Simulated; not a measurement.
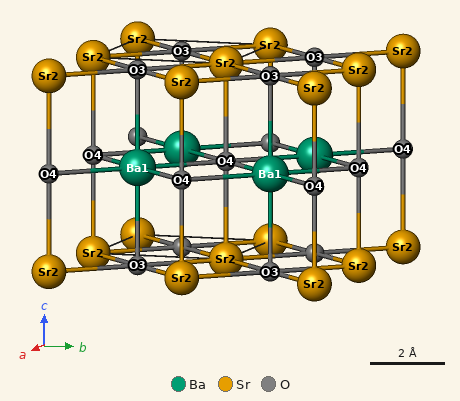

Reference structure: solid BaSrO2 (built on the database structure type) at its r2SCAN-relaxed geometry. A ball-and-stick model of the cell of the calculation, repeated 2 × 2 × 1 with one cell outlined, seen slightly off an axis.

Theory: DFT, r2SCAN, plane waves, PAW. Set-up: plane-wave cutoff 500 eV; k-point mesh 6 × 6 × 6; occupations fixed; no spin polarisation.

Change: The cell is strained by −2.5 % along c and +4.5 % across it (volume +6.4 %). The atoms and the free axis were relaxed with r2SCAN under that strain, and this is a single point on that geometry.

**What is the effect?**

Some distances before and after: Ba–O 2.686 → 2.616 to 2.807 Å, O–Sr 2.686 → 2.616 to 2.807 Å. The space group stays P4/mmm (No. 123). The energy rises by 33.7 meV per atom. The pressure goes from 0.0 to −3.7 GPa. The principal stresses (compression positive) are 0.0 GPa along c and −5.6 GPa across it. All forces vanish by symmetry.

The changed structure in the same view:

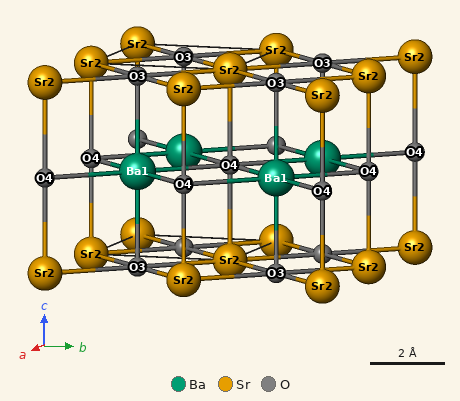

Of two timed runs behind this (r2SCAN single point; inputs of 4 atoms), the shorter needed 2.3 s of wall time and the longer 2.8 s, on 4 threads of Intel Xeon Platinum 8488C (Sapphire Rapids). The hosts were shared with other jobs. The program was a development build.
